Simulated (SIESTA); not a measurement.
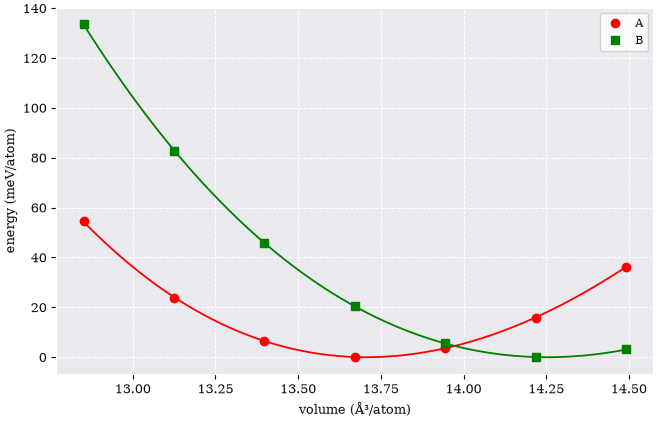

The figure shows the energy against volume, with one curve for each functional, for Rh (space group Fm-3m). The labels are replaced by letters. In alphabetical order the cases are: PBE; PBEsol.

How it was computed, with SIESTA 5.4.2: DFT in numerical atomic orbitals with pseudopotentials, no spin polarisation; energies at scaled volumes of the given cell, shape and fractions fixed, counted from the fit's minimum, third-order Birch-Murnaghan fit. All runs: no spin polarisation.

- k mesh: 12×12×12
- occupations: Fermi–Dirac
- smearing width: 0.05 eV
- potentials: PseudoDojo 0.4 standard, converted to PSML, two zetas on semicore shells

> Which letter stands for which functional?

A: PBEsol; B: PBE.

Keep in mind: mulliken charges mean little with such far-reaching orbitals.

Timing: 16 timed runs behind this needed 31 s to 4.5 min of wall time each (median 39 s), on one thread of Arm Neoverse V1 or Intel Xeon Platinum 8488C (Sapphire Rapids). The hosts were shared with other jobs, which can slow a run.
